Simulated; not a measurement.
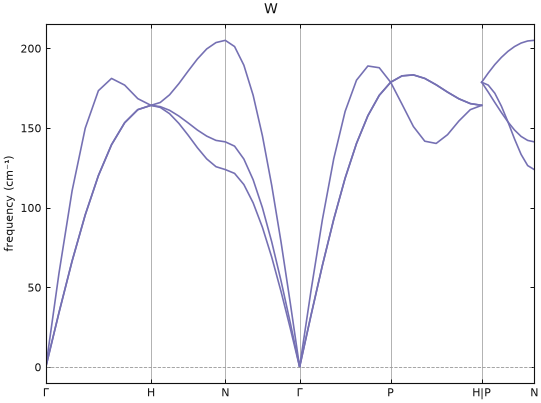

The picture above shows the phonon dispersion along Γ–H–N–Γ–P–H|P–N for W, space group Im-3m (No. 229). Imaginary frequencies are drawn as negative.

The given structure:
```cif
data_structure
_symmetry_space_group_name_H-M 'P 1'
_symmetry_Int_Tables_number 1
_cell_length_a 2.7755
_cell_length_b 2.7755
_cell_length_c 2.7755
_cell_angle_alpha 109.471
_cell_angle_beta 109.471
_cell_angle_gamma 109.471
_cell_volume 16.46
loop_
_atom_site_label
_atom_site_type_symbol
_atom_site_fract_x
_atom_site_fract_y
_atom_site_fract_z
_atom_site_occupancy
W1 W 0.00000 0.00000 0.00000 1
```

Method: harmonic phonon frequencies at points of high symmetry, interpolated from the force constants of a q mesh with the long-range term in polar insulators, imaginary frequencies are negative; plane waves with PAW datasets, Γ-centred k mesh. Level: PBE, no spin polarisation.

| setting | value |
| --- | --- |
| wave cutoff | 420 eV |
| k mesh | 20×20×20 |
| occupations | Fermi–Dirac |
| smearing width | 0.15 eV |
| volume relative to the relaxed cell | 1.02 |
| phonon method | linear response |
| q mesh | 2×2×2 |

This calculation gives: highest frequency on the path 205.0 cm⁻¹ and lowest frequency at P 178.7 cm⁻¹.

Now the cell is compressed by 3.9 % in volume, to 15.81 Å³/atom. What happens?

The highest frequency on the path rises from 205.0 to 224.5 cm⁻¹ (+10 %) and the lowest frequency at P rises from 178.7 to 192.8 cm⁻¹ (+7.9 %). The shift of the highest frequency on the path amounts to a Grüneisen parameter of 2.27.

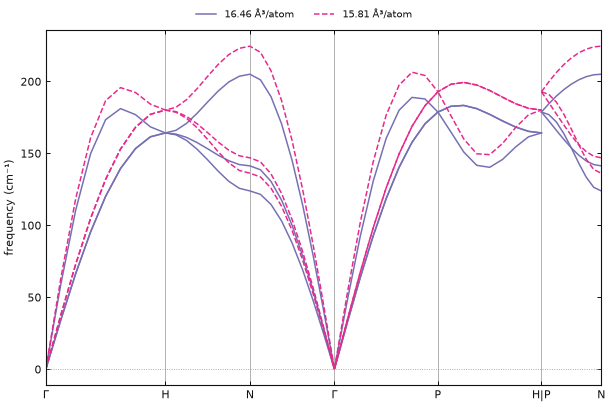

The two results together.

For both, limits of the calculation: levels loosely converged; metal sensitive to the k mesh.

Timing: of two timed runs behind this (PBE phonon), the shorter took 77 s of wall time and the longer 81 s, on one thread of Arm Neoverse V1. Launch command: `dft run input.yaml --threads 1 --pin off --max-ram 3072MiB --backend cpu --events-out ev --progress --plain --runs-dir out`. The hosts were shared with other jobs. The program was a development build.
